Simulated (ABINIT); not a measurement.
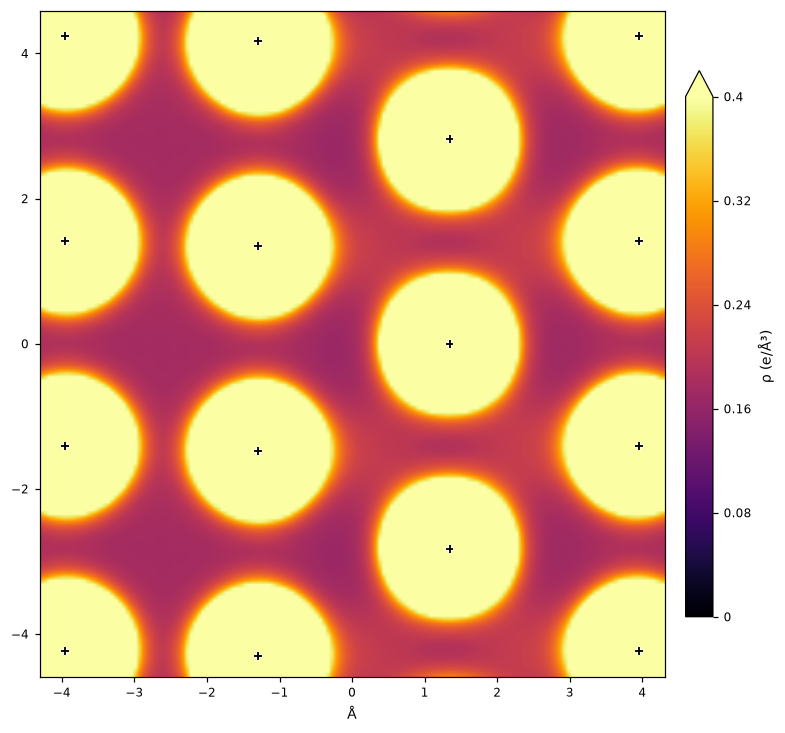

The valence electron density on a plane through atoms (crosses mark nuclei in the plane).

Method: Kohn-Sham DFT of a periodic cell, PBE, JTH PAW PBE v2.0 (ABINIT 10.8.3).

Candidates:
A. SnO, a = 3.81 Å, b = 3.81 Å, c = 4.89 Å, α = 90.00°, β = 90.00°, γ = 90.00°. Space group P4/nmm; a cell that goes back to a database of computed crystals (as listed there, or changed since), not necessarily the ambient phase; not relaxed (largest force 0.4 eV/Å); computed pressure about 3 GPa in this cell.
B. Ti, a = 7.91 Å, b = 4.57 Å, c = 2.83 Å, α = 90.00°, β = 90.00°, γ = 90.00°. Space group P1; a cell that goes back to a database of computed crystals (as listed there, or changed since), not necessarily the ambient phase.

**Which candidate gave the map?**

Candidate B: Ti on the (010) plane of the standardised cell, which holds Ti. Ti–Ti (2.66 Å): ρ is about 0.21 e/Å³ halfway. Ti–Ti (2.83 Å): the density is about 0.19 e/Å³ at the midpoint.

Of two timed runs behind this (PBE single point; inputs of 3 to 4 atoms), the shorter took 21 s of wall time and the longer 3.5 min, on one thread of Arm Neoverse V1 or Intel Xeon at 2.7 GHz. Launch command: `abinit run.abi > log 2>&1`. The hosts were shared, so the times are rough.
